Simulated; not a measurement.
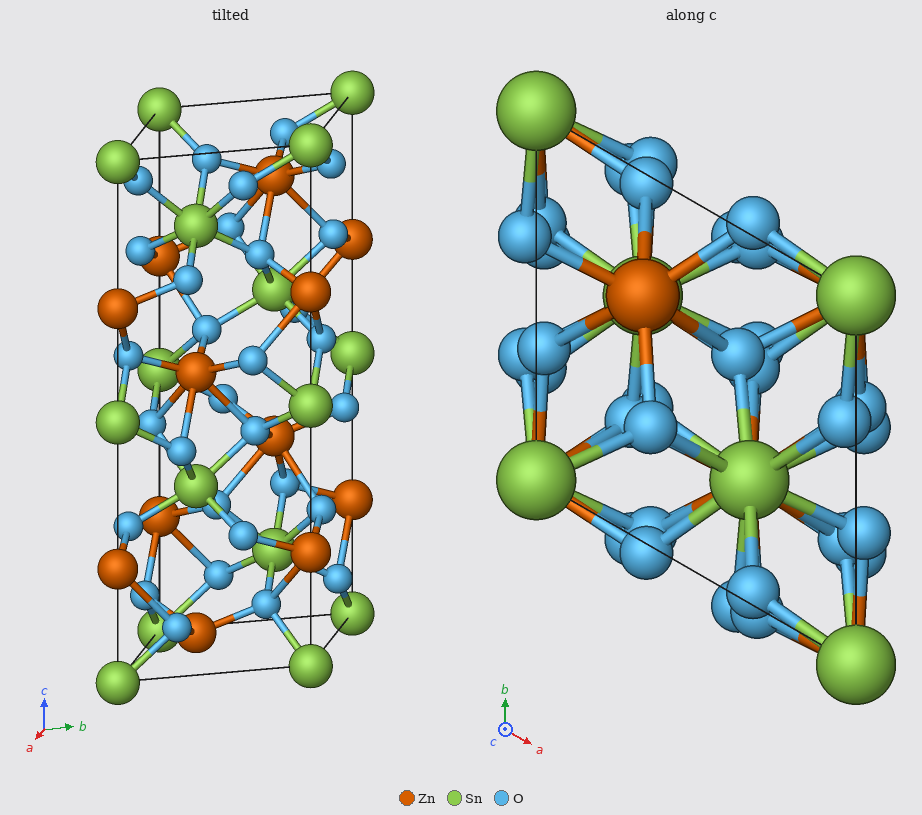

Drawn in the ball-and-stick manner and seen slightly off an axis and along the c axis. Thin lines show the conventional unit cell, with boundary atoms drawn in all their periodic places. Cell: a = 5.34 Å, b = 5.34 Å, c = 14.21 Å, α = 90.00°, β = 90.00°, γ = 120.00°.

Its origin is a structure listed in the Materials Project. Earlier steps of the study may have refined or changed the cell and positions. It went into a calculation with the program.

### What is this?

The compound is ZnSnO₃. It is rhombohedral (trigonal R), space group R3c (No. 161). It has 30 atoms to the cell (6 Zn, 6 Sn, 18 O). Zn is coordinated by six O at about 2.0 to 2.4 Å. Each Sn has six O in a distorted octahedral arrangement at about 2.1 Å. O is linked to two Zn and two Sn (about 2.0 to 2.4 Å to Zn, 2.1 Å to Sn). The bonds build a three-dimensional framework.

Theory: DFT PBE, scalar-relativistic, plane waves, PAW. Numerical settings: plane waves up to 420 eV, k-points about 0.24 Å⁻¹ apart, Gaussian smearing of 0.02 eV, no spin polarisation.

### What is the electronic character?

A semiconductor at this level, with a gap of 1.10 eV, direct.

### How charged are the atoms, by the Bader scheme?

Zn +1.28 e; Sn +2.42 e; O -1.23 e.

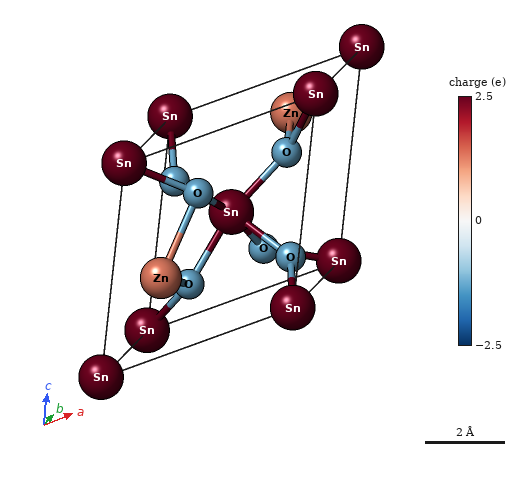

The atoms coloured by those charges. The run's cell of 10 atoms is drawn in a reduced setting, so axes and origin can differ from the first picture.

### Can this geometry be taken as optimised?

Yes. All forces vanish to within 0.01 eV/Å. The pressure is 0.0 GPa, close to zero.

A run of the PBE single point behind this (10 atoms in its input) took 3.5 min (wall time) on one thread of Arm Neoverse V2, with a peak memory of 0.7 GiB. Command: `dft run input.yaml --threads 1 --pin off --max-ram 2560MiB --backend cpu --events-out ev --progress --plain --runs-dir out`. The host was shared with other jobs. The program was a development build.
